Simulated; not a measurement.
Consider YP.

Space group Fm-3m.

```
Y P
1.0
     5.65200    0.00000    0.00000
     0.00000    5.65200    0.00000
     0.00000    0.00000    5.65200
Y P
4 4
Cartesian
  2.8260 0.0000 0.0000
  0.0000 2.8260 0.0000
  0.0000 0.0000 2.8260
  2.8260 2.8260 2.8260
  0.0000 0.0000 0.0000
  2.8260 2.8260 0.0000
  2.8260 0.0000 2.8260
  0.0000 2.8260 2.8260
```

Level of theory: DFT PBE, scalar-relativistic, plane waves, PAW.

### Which states lie at the band edges, or at the Fermi level if it is a metal?

The calculation finds no gap at the Fermi level. The states at the Fermi level: P 3p (50 %) and Y 4d (50 %) by Löwdin projection on a minimal orbital set; in space P about 75 % and Y about 25 %. The two measures disagree here: the projection uses a minimal set of atomic orbitals, while the spatial cells share out diffuse density by volume.

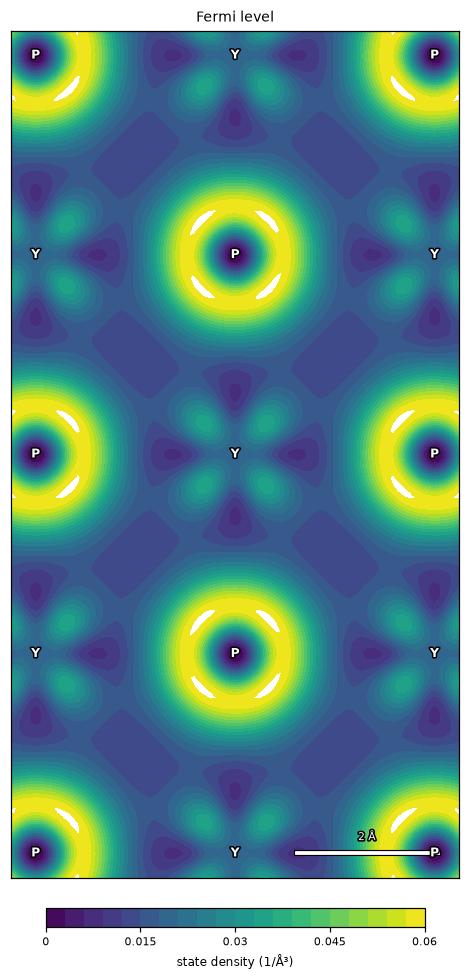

Computed densities of these states (window −0.25 to +0.25 eV about the Fermi level) on the (100) plane of the conventional cell.

Core electrons are frozen (PAW), so the fields are smoothed inside the atomic spheres.

Of two timed runs behind this (inputs of 2 atoms), the shorter took 1.7 s of wall time and the longer 8.5 s, on one thread of Arm Neoverse V2. Launch command: `dft run input.yaml --threads 1 --pin off --max-ram 2560MiB --backend cpu --events-out ev --progress --plain --runs-dir out`. The hosts were shared with other jobs. The program was a development build.
